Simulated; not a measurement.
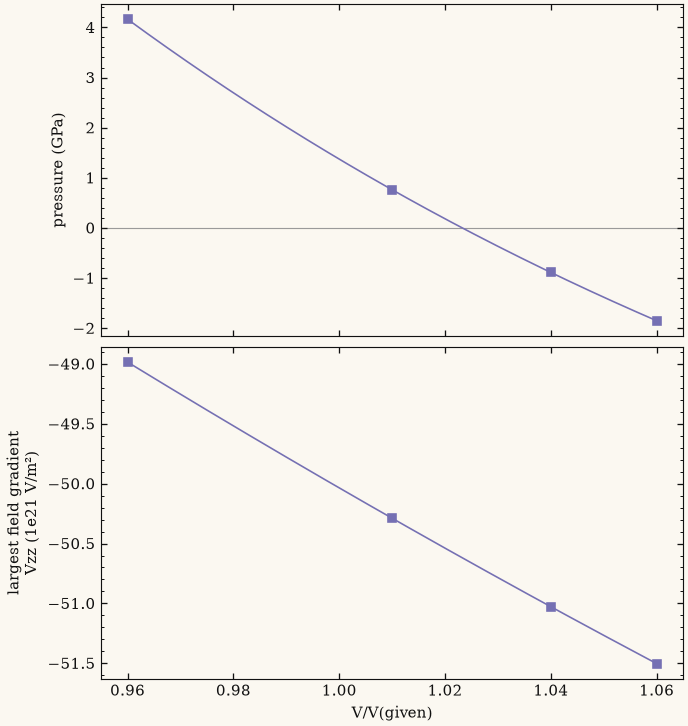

The figure shows the pressure and largest field gradient Vzz against V/V(given) for Se, space group P3_221 (No. 154).

Cell as given: a = 4.355 Å, b = 4.355 Å, c = 4.949 Å, α = 90.00°, β = 90.00°, γ = 120.00°; 3 atoms.

Calculation: periodic Kohn-Sham DFT of a crystal at fixed atoms, scaled to the stated factor times the given cell; pressure positive in compression. Level: LDA.

- method: frozen-core PAW
- relativity: scalar
- k mesh: 8×8×6
- occupations: Fermi–Dirac
- smearing width: 0.03 eV
- wave cutoff: 420 eV
- PAW set: soft_2

V(given) is 27.10 Å³/atom.

Q: Read off the course of the pressure.

A: It falls from 4.162 GPa at V/V(given) 0.96 to −1.852 GPa at 1.06, and changes sign near 1.02.

Q: How does the largest field gradient Vzz vary with V/V(given)?

A: It falls from −48.985 1e21 V/m² at V/V(given) 0.96 to −51.503 1e21 V/m² at 1.06.

Keep in mind: PAW files made with PBE; the atomic fractions, and in a volume scan the shape, are frozen while scaling, which makes layered, chain and framework solids too stiff.

Run times: 4 timed runs behind this (inputs of 3 atoms) took 10 to 14 s of wall time each, on one thread of Arm Neoverse V2. Launch command: `dft run input.yaml --threads 1 --pin off --max-ram 6144MiB --backend cpu --events-out ev --progress --plain --runs-dir out`. The hosts were shared, so the times are rough. The program was a development build.
